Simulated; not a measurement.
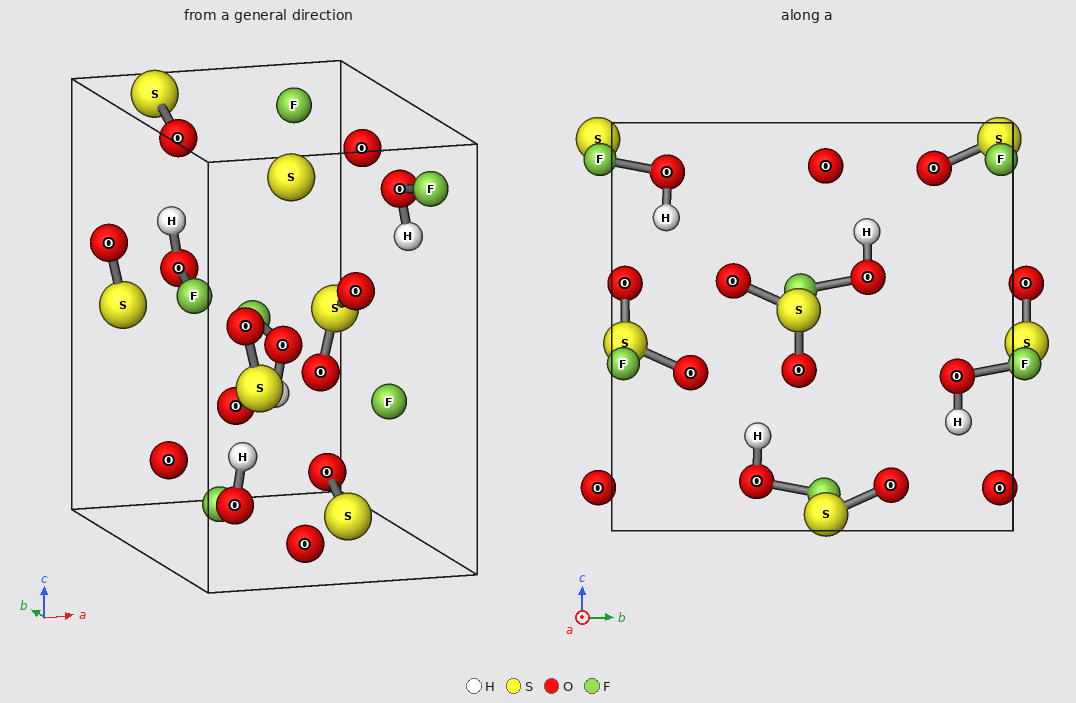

Crystal structure, ball-and-stick style, seen from a general direction and along the a axis. The frame is the conventional unit cell; atoms at its boundary are shown with their periodic copies.

Cell constants: a = 5.80 Å, b = 8.84 Å, c = 9.00 Å, α = 90.00°, β = 90.00°, γ = 90.00°.

Bonds are drawn for F–O up to 1.75 Å, H–O up to 1.27 Å, O–S up to 1.98 Å (cut-off distances).

Formula?

Answer. HSO3F. The cell holds 4 H, 4 S, 12 O, 4 F, counting shared atoms by their share.

What is the coordination of S?

Answer. Two O in a bent arrangement at about 1.4 to 1.6 Å.

What is the topology of the bonding, in broad terms?

Answer. The bonds build separate HOF and SO2 groups.

The structure comes from a structure listed in the Materials Project. The cell was then strained or its atoms displaced on purpose. It was run through an electronic-structure code as a DFT input.

At this level of theory the cell isn't at rest (force components up to 9.2 eV/Å), so its distances can differ from those at equilibrium, the more so the softer the solid.

The PBE+D3(BJ) single point behind this (24 atoms in its input) took 92 s of wall time on 4 threads of Arm Neoverse N1, with a peak memory of 1.6 GiB. The host was shared, so the time is rough. The program was a development build.
